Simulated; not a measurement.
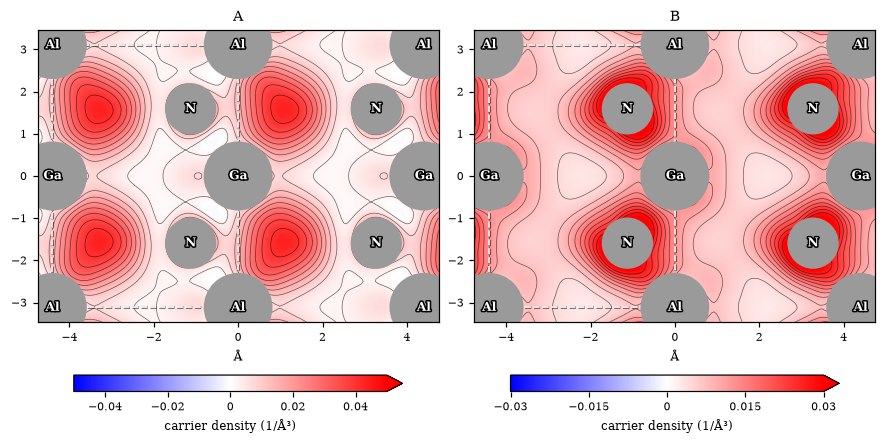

Al3GaN4, doped once with holes and once with electrons (0.2 e in the calculation's cell of 8 atoms, uniform background, atoms fixed). Each panel shows the carrier's density (positive where it sits) on the (011) plane of the conventional cell; grey discs cover the cores. Cores are masked to 0.8 Å (Al), 0.8 Å (Ga) and 0.6 Å (N).

Space group P-43m; the calculation finds a residual pressure of about 5 GPa at this fixed cell. The cell comes from a database of computed structures, not from a measurement.

All numbers below come from an electronic-structure code, DFT PBE, scalar-relativistic, plane waves, PAW.

Which panel shows the hole and which the electron?

Answer. A is the electron: outside the cores it is densest 1.9 Å from an aluminium nucleus and 1.9 Å from a gallium one; it divides as N about 80 %, Ga about 10 % and Al about 10 %. B is the hole: outside the cores it is densest at the edge of the masked core of N; it divides as N about 85 %, Ga little and Al little. Shares are sums over atomic cells sized by the Bader volumes, which fill 15 % (Al), 10 % (Ga) and 75 % (N) of the cell, so only an excess over these marks a preference; they are shares of the net change, screening included, and the band-edge orbitals themselves can be more concentrated.

Time and hardware: 3 timed runs behind this (inputs of 8 atoms) took 92 to 95 s of wall time each, on 2 threads of Arm Neoverse N1. Launch command: `dft run input.yaml --threads 2 --pin off --max-ram 4096MiB --backend cpu --events-out ev --progress --plain --runs-dir out`. The hosts were shared, and the program was a development build.
